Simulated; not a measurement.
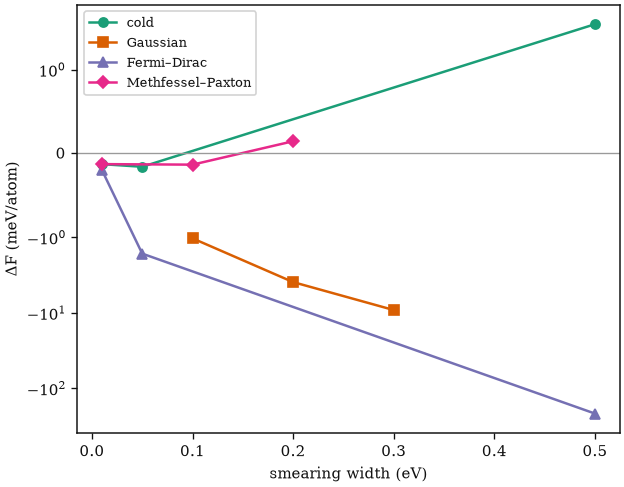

Free energy against smearing width for several smearing schemes.
The run: TiAl2 (Cmmm, 6 atoms in the cell), by DFT r2SCAN, scalar-relativistic, plane waves, PAW; cutoff 500 eV, 10×10×10 k-mesh.
ΔF is counted from the tetrahedron result.

Question: How far does each scheme shift the free energy at its largest width?

Answer: Cold smearing: 4 meV/atom at 0.5 eV. Gaussian smearing: −9.2 meV/atom at 0.3 eV. Fermi–Dirac smearing: −220 meV/atom at 0.5 eV. Methfessel–Paxton smearing: within 1 meV/atom of zero at 0.2 eV. Plain smearing lowers the free energy by a term of second order in the width; Methfessel–Paxton and cold smearing are built to cancel that term.

Cost: 13 timed runs behind this (r2SCAN single point; inputs of 6 atoms) took 67 s to 1.9 min of wall time each (median 80 s), on one thread of AMD EPYC 7R43 (Zen 3). The hosts were shared, and the program was a development build.
